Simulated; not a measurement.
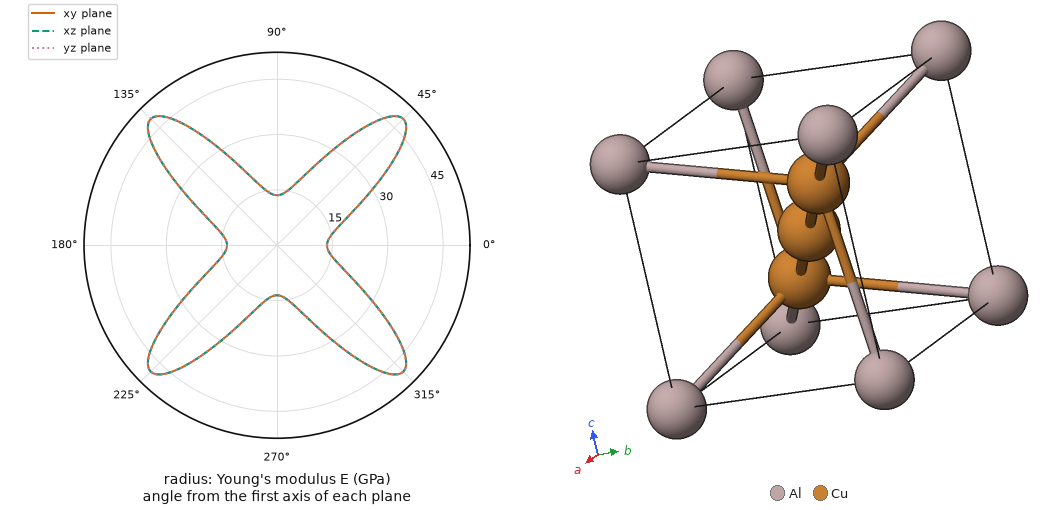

The plot gives the computed Young's modulus as a function of direction in the xy, xz and yz planes for AlCu₃, space group Fm-3m (No. 225). The cell is drawn beside the plot.

Starting cell:
```
CELL_PARAMETERS angstrom
0.00000 2.82914 2.82914
2.82914 0.00000 2.82914
2.82914 2.82914 0.00000
ATOMIC_POSITIONS crystal
Al 0.00000 0.00000 0.00000
Cu 0.50000 0.50000 0.50000
Cu 0.25000 0.25000 0.25000
Cu 0.75000 0.75000 0.75000
```

Calculation: elastic stress-strain coefficients at zero temperature from small strains of the given cell, Voigt order xx yy zz yz xz xy, Cartesian axes of the cell vectors; plane waves with PAW datasets, Γ-centred k mesh. Level: PBEsol, no spin polarisation.

- wave cutoff: 420 eV
- k mesh: 14×14×14
- occupations: Fermi–Dirac
- smearing width: 0.15 eV
- ions: relaxed
- strain amplitude: 0.005

This calculation gives: bulk modulus 196.7 GPa, shear modulus 48.6 GPa, least Young's modulus over all directions 13.5 GPa and largest 341.4 GPa.

Now the cell is expanded by 5.9 % in volume, to 11.99 Å³/atom. The second calculation uses k mesh 12×12×12. What happens?

The bulk modulus falls from 196.7 to 151.2 GPa (−23 %), the shear modulus falls from 48.6 to 40.1 GPa (−17 %), the least Young's modulus over all directions falls from 13.5 to 9.8 GPa (−27 %) and the largest falls from 341.4 to 281.3 GPa (−18 %). The shift of the bulk modulus amounts to a pressure derivative K′ = −d ln K/d ln V of 4.56.

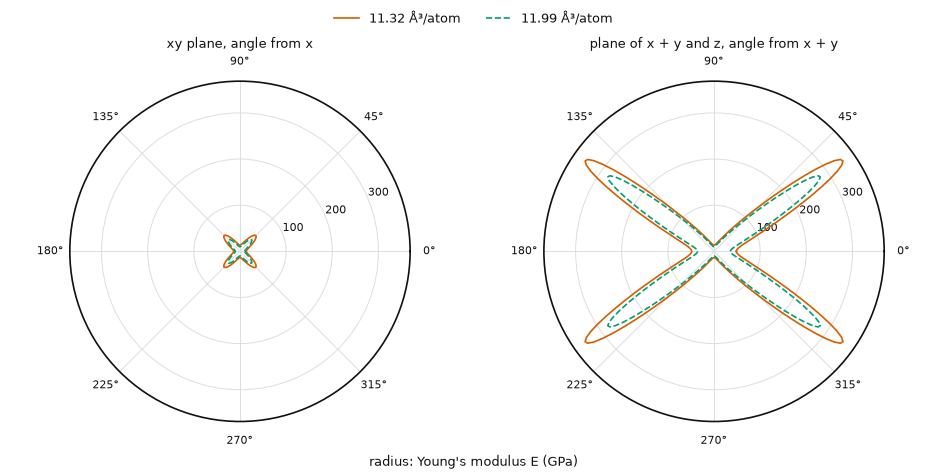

The two results together.

For both, limits of the calculation: metal sensitive to the k mesh.

Cost: of two timed runs behind this (PBEsol elastic-constant; inputs of 4 atoms), the shorter needed 2.1 min of wall time and the longer 7.5 min, on one thread of AMD EPYC 7R43 (Zen 3) or Intel Xeon 6975P-C (Granite Rapids). Launch command: `dft run input.yaml --threads 1 --pin off --max-ram 3072MiB --backend cpu --events-out ev --progress --plain --runs-dir out`. The hosts were shared with other jobs. The program was a development build.
